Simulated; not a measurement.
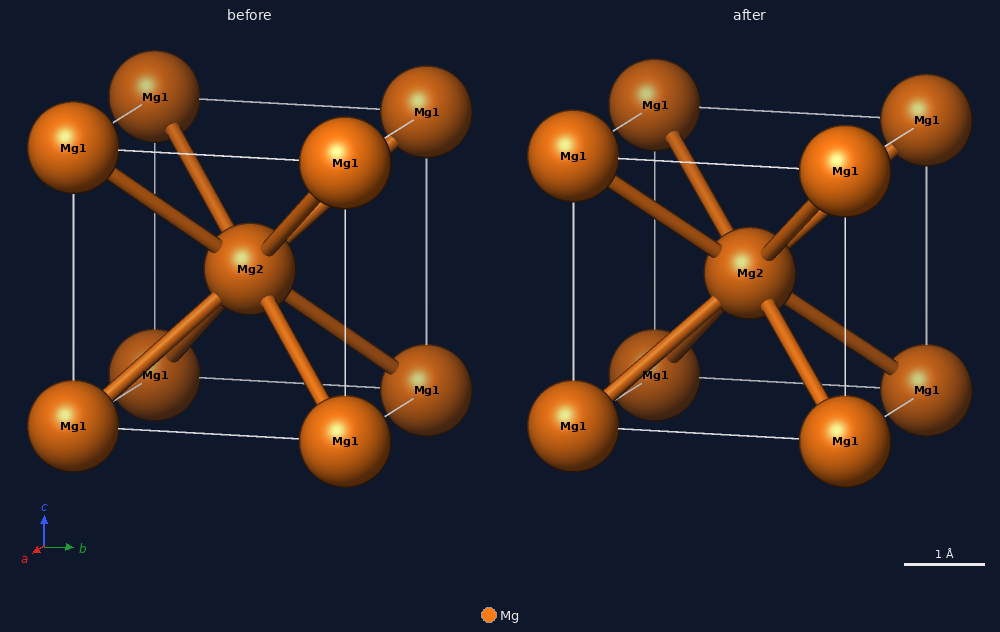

Left: solid Mg (set up in Im-3m). Right: the same structure after one change, at the same scale. The picture is a ball-and-stick view of the cell of the calculation, seen slightly off an axis.

These are results of DFT PBE, scalar-relativistic, plane waves, PAW, not measurements. Set-up: plane-wave cutoff 420 eV; k-point mesh 14 × 14 × 14; occupations gaussian; smearing width 0.1 eV; no spin polarisation.

**What distinguishes the right structure from the left one?**

Strain along c alone, −3.0 %, is applied. Symmetry leaves the atoms no freedom, so this is a single point.

**How do the computed properties respond?**

The energy rises by 2.5 meV per atom. The pressure goes from 0.0 to 1.1 GPa. All forces vanish by symmetry. Among the bonded contacts that change: Mg–Mg 3.100 → 3.069 Å. The space group (tolerance 0.01 Å) goes from Im-3m (No. 229) to I4/mmm (No. 139).

Time and hardware: of two of the runs behind this (PBE single point; inputs of 2 atoms), the shorter needed 6.9 s of wall time and the longer 11 s, on one thread of Arm Neoverse N1. The hosts were shared, and the program was a development build.
